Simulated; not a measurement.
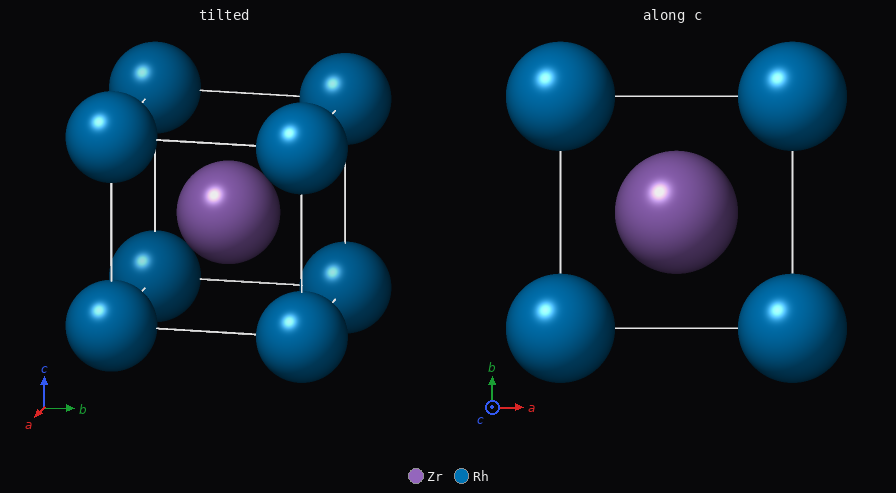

Structure drawing (spheres-only), viewed slightly off an axis and along the c axis. The box is the conventional unit cell; atoms on or close to its faces, edges and corners are drawn wherever they repeat.

ZrRh, caesium chloride (CsCl, B2) type, space group Pm-3m (No. 221), a = 3.295 Å, b = 3.295 Å, c = 3.295 Å, α = 90.00°, β = 90.00°, γ = 90.00°. The cell started as a structure as deposited in the Crystallography Open Database. Earlier steps of the study may have refined or changed the cell and positions. It was run through an electronic-structure code as a DFT input.

This one geometry was computed with an electronic-structure code (DFT, plane waves, PAW) at four levels of theory: PBE with spin-orbit coupling, PBE, LDA and r2SCAN.

### Which level gives the highest pressure at this volume, and what does that say about its equilibrium volume?

Highest: PBE with spin-orbit coupling (0.0 GPa) and PBE (0.0 GPa), which points to the largest equilibrium volume. Lowest, with the smallest volume: LDA (-10.3 GPa). Levels within 0.5 GPa of each other can't be told apart.

### How does the band gap change with the level of theory?

All levels give a metal.

### Collect the results in a table.

| level | cutoff (eV) | k-mesh of the run's cell | gap (eV) | pressure (GPa) |
| --- | --- | --- | --- | --- |
| PBE with spin-orbit coupling | 420 | 14×14×14 | metal | 0.0 |
| PBE | 420 | 14×14×14 | metal | 0.0 |
| LDA | 420 | 14×14×14 | metal | -10.3 |
| r2SCAN | 500 | 14×14×14 | metal | -2.1 |

Gaps are taken on the k-mesh or band path of each run.

Wall-clock times with 2 atoms in the input: LDA single point, 21 s; PBE single point, 21 s; r2SCAN single point, 40 s; PBE single point with spin-orbit coupling, 45 s. They ran on one thread of Arm Neoverse V1. Launch command: `dft run input.yaml --threads 1 --pin off --max-ram 2560MiB --backend cpu --events-out ev --progress --plain --runs-dir out`. This isn't a like-for-like benchmark. The hosts were shared, and the program was a development build.
